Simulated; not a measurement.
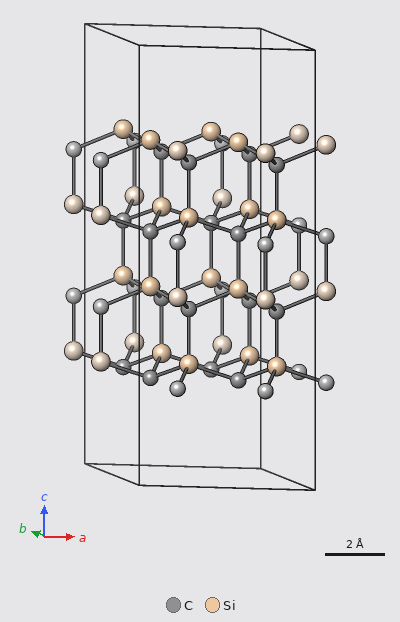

*The structure as given in the input (ball-and-stick view of the 2 × 2 repeat of the cell, with the vacuum cut short, seen slightly off an axis; neighbours outside the cell are drawn fainter). An atom can appear more than once, as a periodic image.*

## Run report: SiC, geometry relaxation (part 1 of 3)

- system: SiC (slab, 8 atoms in the cell)
- method: DFT PBE, scalar-relativistic, plane waves, PAW, PAW set soft_1, no spin polarisation

The structure derives from an entry of the Crystallography Open Database. The input holds or restrains some coordinates.

### The program's output
```
Engine: dft, aarch64-unknown-linux-gnu
Pseudopotentials: kind: paw
Pseudopotential: C, paw, valence charge 4, recommended cutoff 420 eV (normal), [file]
Pseudopotential: Si, paw, valence charge 4, recommended cutoff 420 eV (normal), [file]
Functional definition: PBE
  parameter kappa = 0.804
  parameter beta = 0.06672455060314922
  exchange = pbe_x(kappa = kappa, mu = beta*pi^2/3)
  correlation = pbe_c(beta = beta)
Crystal: 8 atoms, lattice volume = 184.145 Å³
Basis set: ecut = 420 eV, 3591 PW (Γ), exchange–correlation on 48×48×300 points (8 copies of the dense FFT grid, shifted against one another)
Bands: 24, of which v1, the nominal top of the filled ones, is band 16 counted from 1 (15 counted from 0)
Symmetry: 6 space group operations
Space group: P3m1 (ITA 156), of the structure as read, at distance tolerance 5.7e-5 Å
k-points: 12 of 81 (time reversal used)
Non-local potential: C, projectors of the file, l = 0: 2, l = 1: 2, l = 2: 1
Non-local potential: Si, projectors of the file, l = 0: 2, l = 1: 2, l = 2: 1
PAW form: soft (Blöchl's): semilocal exchange-correlation on the pseudo side does not see the compensation charge
PAW one-centre angular grid: C, 110 points (default); XC on 64 Gauss nodes
PAW one-centre angular grid: Si, 110 points (default); XC on 64 Gauss nodes
Initial density: superposition of atomic densities (neutral atoms: chi_scale 0, normalization atom)
Initial wavefunctions: pseudopotential atomic-orbital guess
Functional: x = pbe(κ = 0.804, μ = 0.2195149727645171), c = pbe(β = 0.06672455060314922)
SCF iter   1: F=—  HF=-3553.485874 eV  |F-HF|=—  |Δ(HF+E_count)|=         —  Δρ=1.05e-1  dr2=6.98e1  ethr=3.10e-3  p=0.000 e·Å  D=1.08e-8 V/Å  ΔV_dip=-0.00 eV  dr2_dipole=3.55e1  V_vac-E_F(+/−)=7.96/7.96 eV  ⟨swp⟩=8.9  Hψ=2103  notcnv=0  defer=6
efield: sawtooth ramp at fractional position 0.9800 (placed from the atoms, in the widest stretch of the axis that holds none; the zero of the levels goes with the place), width 0.0400; the density the first Hamiltonian is built on has a dipole p = 0.000 e·Å; the dipole correction subtracts the counter field D = 1.08e-8 V/Å, which shifts the + side's vacuum level by -0.00 eV against the − side's; the planar-averaged density in the ramp window peaks in size at 2.7e-8 e/Å³
preconditioner: auto → none  [insulator: Δε(μ)=2.370 eV  Ē_g=12.052 eV  σ=0.050 eV  W_gap=1.00  n_scr=14 (ndim 8)  ℏωp=15.5 eV  f_vac=0.452  D(μ)=0.00/eV (n_scr^D=0)  ε∞_Penn≈2.6]
SCF iter   2: F=—  HF=-4545.949602 eV  |F-HF|=—  |Δ(HF+E_count)|=    9.92e2  Δρ=3.81e-1  dr2=1.67e4  ethr=3.10e-3  p=4.247 e·Å  D=4.17e0 V/Å  ΔV_dip=-92.82 eV  dr2_dipole=1.77e4  V_vac-E_F(+/−)=-16.54/76.28 eV  ⟨swp⟩=32.9  Hψ=9008  notcnv=0  defer=84  recentre
preconditioner: auto → LDOS  [insulator: Δε(μ)=0.142 eV  Ē_g=16.818 eV  σ=0.050 eV  W_gap=0.91  n_scr=14 (ndim 8)  ℏωp=14.9 eV  f_vac=0.468  D(μ)=1.47/eV (n_scr^D=8)  ε∞_Penn≈1.8  β→1.0]
SCF iter   3: F=—  HF=-3550.309922 eV  |F-HF|=—  |Δ(HF+E_count)|=    9.96e2  Δρ=8.99e-2  dr2=5.80e1  ethr=3.10e-3  p=0.073 e·Å  D=7.20e-2 V/Å  ΔV_dip=-1.60 eV  dr2_dipole=3.01e1  V_vac-E_F(+/−)=7.14/8.73 eV  ⟨swp⟩=15.6  Hψ=4123  notcnv=0  defer=35
SCF iter   4: F=—  HF=-3550.205262 eV  |F-HF|=—  |Δ(HF+E_count)|=   1.05e-1  Δρ=7.92e-2  dr2=7.52e1  ethr=3.10e-3  p=0.153 e·Å  D=1.50e-1 V/Å  ΔV_dip=-3.34 eV  dr2_dipole=4.49e1  V_vac-E_F(+/−)=6.41/9.78 eV  ⟨swp⟩=10.2  Hψ=1009  notcnv=0  defer=33
SCF iter   5: F=—  HF=-3548.988214 eV  |F-HF|=—  |Δ(HF+E_count)|=    1.22e0  Δρ=6.42e-2  dr2=7.85e1  ethr=3.10e-3  p=0.205 e·Å  D=2.01e-1 V/Å  ΔV_dip=-4.47 eV  dr2_dipole=5.16e1  V_vac-E_F(+/−)=5.15/9.63 eV  ⟨swp⟩=5.8  Hψ=805  notcnv=0  defer=28
SCF iter   6: F=—  HF=-3545.686462 eV  |F-HF|=—  |Δ(HF+E_count)|=    3.30e0  Δρ=3.13e-2  dr2=3.89e1  ethr=3.10e-3  p=0.033 e·Å  D=3.25e-2 V/Å  ΔV_dip=-0.72 eV  dr2_dipole=2.69e1  V_vac-E_F(+/−)=6.47/7.20 eV  ⟨swp⟩=9.4  Hψ=1550  notcnv=0  defer=34
SCF iter   7: F=—  HF=-3545.024060 eV  |F-HF|=—  |Δ(HF+E_count)|=   6.62e-1  Δρ=2.84e-2  dr2=3.34e1  ethr=3.10e-3  p=0.042 e·Å  D=4.13e-2 V/Å  ΔV_dip=-0.92 eV  dr2_dipole=2.58e1  V_vac-E_F(+/−)=5.45/6.37 eV  ⟨swp⟩=7.9  Hψ=918  notcnv=0  defer=30
SCF iter   8: F=—  HF=-3544.378949 eV  |F-HF|=—  |Δ(HF+E_count)|=   6.45e-1  Δρ=5.83e-3  dr2=1.20e-1  ethr=3.10e-3  p=0.059 e·Å  D=5.83e-2 V/Å  ΔV_dip=-1.30 eV  dr2_dipole=2.54e-2  V_vac-E_F(+/−)=5.52/6.83 eV  ⟨swp⟩=5.9  Hψ=590  notcnv=0  defer=26
SCF iter   9: F=—  HF=-3544.394698 eV  |F-HF|=—  |Δ(HF+E_count)|=   1.57e-2  Δρ=8.15e-3  dr2=3.31e0  ethr=3.74e-4  p=0.061 e·Å  D=6.02e-2 V/Å  ΔV_dip=-1.34 eV  dr2_dipole=2.60e0  V_vac-E_F(+/−)=5.30/6.64 eV  ⟨swp⟩=6.0  Hψ=722  notcnv=0  defer=28  recentre
SCF iter  10: F=—  HF=-3544.369988 eV  |F-HF|=—  |Δ(HF+E_count)|=   2.47e-2  Δρ=1.57e-3  dr2=6.20e-3  ethr=3.74e-4  p=0.085 e·Å  D=8.37e-2 V/Å  ΔV_dip=-1.86 eV  dr2_dipole=2.82e-4  V_vac-E_F(+/−)=4.79/6.66 eV  ⟨swp⟩=4.6  Hψ=418  notcnv=0  defer=31
SCF iter  11: F=—  HF=-3544.370615 eV  |F-HF|=—  |Δ(HF+E_count)|=   6.26e-4  Δρ=3.01e-3  dr2=3.26e-1  ethr=1.94e-5  p=0.093 e·Å  D=9.09e-2 V/Å  ΔV_dip=-2.02 eV  dr2_dipole=2.49e-1  V_vac-E_F(+/−)=4.57/6.60 eV  ⟨swp⟩=3.8  Hψ=571  notcnv=0  defer=26
SCF iter  12: F=—  HF=-3544.372316 eV  |F-HF|=—  |Δ(HF+E_count)|=   1.70e-3  Δρ=3.75e-3  dr2=6.08e-1  ethr=1.94e-5  p=0.087 e·Å  D=8.57e-2 V/Å  ΔV_dip=-1.91 eV  dr2_dipole=4.73e-1  V_vac-E_F(+/−)=4.62/6.53 eV  ⟨swp⟩=3.7  Hψ=383  notcnv=0  defer=25
SCF iter  13: F=—  HF=-3544.369418 eV  |F-HF|=—  |Δ(HF+E_count)|=   2.90e-3  Δρ=1.22e-3  dr2=6.90e-2  ethr=1.94e-5  p=0.090 e·Å  D=8.86e-2 V/Å  ΔV_dip=-1.97 eV  dr2_dipole=5.35e-2  V_vac-E_F(+/−)=4.57/6.54 eV  ⟨swp⟩=1.5  Hψ=319  notcnv=0  defer=21
SCF iter  14: F=—  HF=-3544.369082 eV  |F-HF|=—  |Δ(HF+E_count)|=   3.35e-4  Δρ=1.79e-4  dr2=8.14e-4  ethr=1.94e-5  p=0.092 e·Å  D=9.01e-2 V/Å  ΔV_dip=-2.00 eV  dr2_dipole=6.27e-4  V_vac-E_F(+/−)=4.54/6.55 eV  ⟨swp⟩=1.3  Hψ=273  notcnv=0  defer=21
SCF iter  15: F=—  HF=-3544.369082 eV  |F-HF|=—  |Δ(HF+E_count)|=   8.67e-7  Δρ=1.13e-4  dr2=3.73e-4  ethr=2.54e-6  p=0.092 e·Å  D=9.00e-2 V/Å  ΔV_dip=-2.00 eV  dr2_dipole=2.96e-4  V_vac-E_F(+/−)=4.54/6.55 eV  ⟨swp⟩=1.2  Hψ=309  notcnv=0  defer=20
SCF iter  16: F=-3544.369079 eV  HF=-3544.369082 eV  |F-HF|=2.07e-6  |Δ(HF+E_count)|=   4.33e-8  Δρ=1.81e-5  dr2=2.39e-6  ethr=7.03e-8  p=0.091 e·Å  D=8.99e-2 V/Å  ΔV_dip=-2.00 eV  dr2_dipole=2.74e-7  V_vac-E_F(+/−)=4.55/6.55 eV  ⟨swp⟩=34.8  Hψ=5022  notcnv=0
SCF 1 converged in 16 iterations: F = -3544.369079 eV  dr2 = 2.39e-6
  greatest PAW one-centre occupation: 0.664 electrons in one spin orbital (limit 2), on the C atom at site 0 (counted from 0), in its partial waves of l = 0
relax step   1: F+E_penalty+E_count = -3544.36907943 eV  Δ(F+E_penalty+E_count) = +0.000e0 eV  max|allowed force component| = 8.013e-1 eV/Å  Δτ_max = 0.0000 Å  (16 SCF iters, dr2 threshold 2.25e-5 eV, accepted)
Initial density: handed on by an earlier stage of this run
Initial wavefunctions: those handed on with the density
iter 1 solved again at ethr=3.06e-3 eV; its pass at ethr=3.10e-3 eV (dr2=9.79e-1 eV) is discarded
SCF iter   1: F=—  HF=-3544.391729 eV  |F-HF|=—  |Δ(HF+E_count)|=         —  Δρ=5.05e-3  dr2=9.70e-1  ethr=3.06e-3  p=0.091 e·Å  D=8.99e-2 V/Å  ΔV_dip=-2.00 eV  dr2_dipole=7.43e-1  V_vac-E_F(+/−)=4.52/6.52 eV  ⟨swp⟩=1.0  Hψ=919  notcnv=0  defer=22
efield: sawtooth ramp at fractional position 0.9800 (handed on by an earlier solve), width 0.0400; the density the first Hamiltonian is built on has a dipole p = 0.091 e·Å; the dipole correction subtracts the counter field D = 8.99e-2 V/Å, which shifts the + side's vacuum level by -2.00 eV against the − side's; the planar-averaged density in the ramp window peaks in size at 1.4e-6 e/Å³
preconditioner: auto → LDOS  [insulator: Δε(μ)=0.069 eV  Ē_g=10.752 eV  σ=0.050 eV  W_gap=0.63  n_scr=14 (ndim 8)  ℏωp=15.5 eV  f_vac=0.463  D(μ)=5.27/eV (n_scr^D=16)  ε∞_Penn≈3.1  β→1.0]
SCF iter   2: F=—  HF=-3544.390282 eV  |F-HF|=—  |Δ(HF+E_count)|=   1.45e-3  Δρ=5.19e-3  dr2=1.18e0  ethr=3.03e-3  p=0.102 e·Å  D=1.00e-1 V/Å  ΔV_dip=-2.23 eV  dr2_dipole=9.12e-1  V_vac-E_F(+/−)=4.36/6.60 eV  ⟨swp⟩=1.2  Hψ=268  notcnv=0  defer=22
SCF iter   3: F=—  HF=-3544.385488 eV  |F-HF|=—  |Δ(HF+E_count)|=   4.79e-3  Δρ=6.88e-4  dr2=1.70e-2  ethr=3.03e-3  p=0.098 e·Å  D=9.64e-2 V/Å  ΔV_dip=-2.14 eV  dr2_dipole=1.24e-2  V_vac-E_F(+/−)=4.43/6.57 eV  ⟨swp⟩=1.0  Hψ=261  notcnv=0  defer=22
SCF iter   4: F=—  HF=-3544.385291 eV  |F-HF|=—  |Δ(HF+E_count)|=   1.97e-4  Δρ=2.63e-4  dr2=1.08e-3  ethr=5.30e-5  p=0.097 e·Å  D=9.56e-2 V/Å  ΔV_dip=-2.13 eV  dr2_dipole=2.62e-4  V_vac-E_F(+/−)=4.44/6.56 eV  ⟨swp⟩=2.0  Hψ=319  notcnv=0  defer=27
SCF iter   5: F=—  HF=-3544.385156 eV  |F-HF|=—  |Δ(HF+E_count)|=   1.34e-4  Δρ=1.74e-4  dr2=1.37e-3  ethr=3.38e-6  p=0.097 e·Å  D=9.56e-2 V/Å  ΔV_dip=-2.13 eV  dr2_dipole=8.29e-4  V_vac-E_F(+/−)=4.44/6.57 eV  ⟨swp⟩=2.0  Hψ=494  notcnv=0  defer=27
SCF iter   6: F=—  HF=-3544.385123 eV  |F-HF|=—  |Δ(HF+E_count)|=   3.33e-5  Δρ=1.01e-4  dr2=1.90e-4  ethr=3.38e-6  p=0.097 e·Å  D=9.55e-2 V/Å  ΔV_dip=-2.12 eV  dr2_dipole=5.77e-5  V_vac-E_F(+/−)=4.44/6.57 eV  ⟨swp⟩=1.0  Hψ=261  notcnv=0  defer=27
SCF iter   7: F=-3544.385101 eV  HF=-3544.385116 eV  |F-HF|=1.56e-5  |Δ(HF+E_count)|=   6.67e-6  Δρ=4.21e-5  dr2=1.30e-5  ethr=1.25e-7  p=0.097 e·Å  D=9.55e-2 V/Å  ΔV_dip=-2.12 eV  dr2_dipole=6.40e-6  V_vac-E_F(+/−)=4.44/6.57 eV  ⟨swp⟩=22.3  Hψ=3510  notcnv=0
SCF 2 converged in 7 iterations: F = -3544.385101 eV  dr2 = 1.30e-5
  Residual-converged pass: ⟨swp⟩=1.0  Hψ=336  notcnv=0  max |occ|·‖R‖ = 6.9e-9 eV (tolerance 1.0e-8 eV)  dr2=1.30e-5  dr2_onsite=4.43e-8  max |Δocc| = 2.9e-10
relax step   2: F+E_penalty+E_count = -3544.38510071 eV  Δ(F+E_penalty+E_count) = -1.602e-2 eV  max|allowed force component| = 5.747e-1 eV/Å  Δτ_max = 0.0102 Å  (7 SCF iters, dr2 threshold 4.01e-5 eV, accepted)
SCF iter   1: F=—  HF=-3544.434093 eV  |F-HF|=—  |Δ(HF+E_count)|=         —  Δρ=8.83e-3  dr2=2.00e0  ethr=3.10e-3  p=0.097 e·Å  D=9.55e-2 V/Å  ΔV_dip=-2.12 eV  dr2_dipole=1.45e0  V_vac-E_F(+/−)=4.41/6.54 eV  ⟨swp⟩=4.1  Hψ=810  notcnv=0  defer=24
efield: sawtooth ramp at fractional position 0.9800 (handed on by an earlier solve), width 0.0400; the density the first Hamiltonian is built on has a dipole p = 0.097 e·Å; the dipole correction subtracts the counter field D = 9.55e-2 V/Å, which shifts the + side's vacuum level by -2.12 eV against the − side's; the planar-averaged density in the ramp window peaks in size at 1.2e-6 e/Å³
preconditioner: auto → LDOS  [insulator: Δε(μ)=0.065 eV  Ē_g=10.721 eV  σ=0.050 eV  W_gap=0.56  n_scr=14 (ndim 8)  ℏωp=15.5 eV  f_vac=0.461  D(μ)=4.77/eV (n_scr^D=14)  ε∞_Penn≈3.1  β→1.0]
SCF iter   2: F=—  HF=-3544.409861 eV  |F-HF|=—  |Δ(HF+E_count)|=   2.42e-2  Δρ=6.07e-3  dr2=1.45e0  ethr=3.10e-3  p=0.115 e·Å  D=1.13e-1 V/Å  ΔV_dip=-2.51 eV  dr2_dipole=1.10e0  V_vac-E_F(+/−)=4.13/6.64 eV  ⟨swp⟩=1.6  Hψ=399  notcnv=0  defer=24
SCF iter   3: F=—  HF=-3544.402347 eV  |F-HF|=—  |Δ(HF+E_count)|=   7.51e-3  Δρ=1.83e-3  dr2=1.02e-1  ethr=3.10e-3  p=0.107 e·Å  D=1.05e-1 V/Å  ΔV_dip=-2.34 eV  dr2_dipole=7.01e-2  V_vac-E_F(+/−)=4.26/6.61 eV  ⟨swp⟩=1.4  Hψ=272  notcnv=0  defer=24
SCF iter   4: F=—  HF=-3544.400629 eV  |F-HF|=—  |Δ(HF+E_count)|=   1.72e-3  Δρ=5.56e-4  dr2=4.48e-3  ethr=3.18e-4  p=0.108 e·Å  D=1.06e-1 V/Å  ΔV_dip=-2.36 eV  dr2_dipole=3.77e-4  V_vac-E_F(+/−)=4.25/6.61 eV  ⟨swp⟩=2.0  Hψ=358  notcnv=0  defer=26
SCF iter   5: F=—  HF=-3544.399795 eV  |F-HF|=—  |Δ(HF+E_count)|=   8.34e-4  Δρ=6.08e-4  dr2=1.58e-2  ethr=1.40e-5  p=0.108 e·Å  D=1.06e-1 V/Å  ΔV_dip=-2.36 eV  dr2_dipole=1.13e-2  V_vac-E_F(+/−)=4.26/6.62 eV  ⟨swp⟩=1.8  Hψ=440  notcnv=0  defer=26
SCF iter   6: F=—  HF=-3544.399617 eV  |F-HF|=—  |Δ(HF+E_count)|=   1.78e-4  Δρ=2.88e-4  dr2=2.56e-3  ethr=1.40e-5  p=0.108 e·Å  D=1.06e-1 V/Å  ΔV_dip=-2.36 eV  dr2_dipole=1.68e-3  V_vac-E_F(+/−)=4.26/6.62 eV  ⟨swp⟩=1.2  Hψ=273  notcnv=0  defer=26
SCF iter   7: F=—  HF=-3544.399579 eV  |F-HF|=—  |Δ(HF+E_count)|=   3.74e-5  Δρ=1.10e-4  dr2=4.61e-4  ethr=8.00e-6  p=0.108 e·Å  D=1.06e-1 V/Å  ΔV_dip=-2.36 eV  dr2_dipole=3.22e-4  V_vac-E_F(+/−)=4.27/6.63 eV  ⟨swp⟩=1.2  Hψ=269  notcnv=0  defer=26
SCF iter   8: F=—  HF=-3544.399590 eV  |F-HF|=—  |Δ(HF+E_count)|=   1.04e-5  Δρ=4.88e-5  dr2=7.68e-5  ethr=1.44e-6  p=0.108 e·Å  D=1.06e-1 V/Å  ΔV_dip=-2.36 eV  dr2_dipole=4.72e-5  V_vac-E_F(+/−)=4.27/6.63 eV  ⟨swp⟩=1.8  Hψ=273  notcnv=0  defer=26
SCF iter   9: F=-3544.399592 eV  HF=-3544.399593 eV  |F-HF|=4.97e-7  |Δ(HF+E_count)|=   3.15e-6  Δρ=1.44e-5  dr2=1.00e-6  ethr=6.45e-8  p=0.108 e·Å  D=1.06e-1 V/Å  ΔV_dip=-2.36 eV  dr2_dipole=2.82e-8  V_vac-E_F(+/−)=4.27/6.63 eV  ⟨swp⟩=24.4  Hψ=3436  notcnv=0
SCF 3 converged in 9 iterations: F = -3544.399592 eV  dr2 = 1.00e-6
  Residual-converged pass: ⟨swp⟩=1.2  Hψ=338  notcnv=0  max |occ|·‖R‖ = 7.0e-9 eV (tolerance 1.0e-8 eV)  dr2=1.00e-6  dr2_onsite=6.10e-9  max |Δocc| = 2.2e-10
relax step   3: F+E_penalty+E_count = -3544.39959220 eV  Δ(F+E_penalty+E_count) = -1.449e-2 eV  max|allowed force component| = 9.620e-2 eV/Å  Δτ_max = 0.0717 Å  (9 SCF iters, dr2 threshold 2.06e-5 eV, accepted)
iter 1 solved again at ethr=1.25e-3 eV; its pass at ethr=3.10e-3 eV (dr2=4.01e-1 eV) is discarded
```

Time and hardware: a run of the PBE relaxation behind this (8 atoms in its input) needed 38 s of wall time on one thread of Arm Neoverse V2, with a peak memory of 0.36 GiB. The command was `dft run input.yaml --threads 1 --pin off --max-ram 3072MiB --backend cpu --events-out ev --progress --plain --runs-dir out`. The host was shared, and the program was a development build.
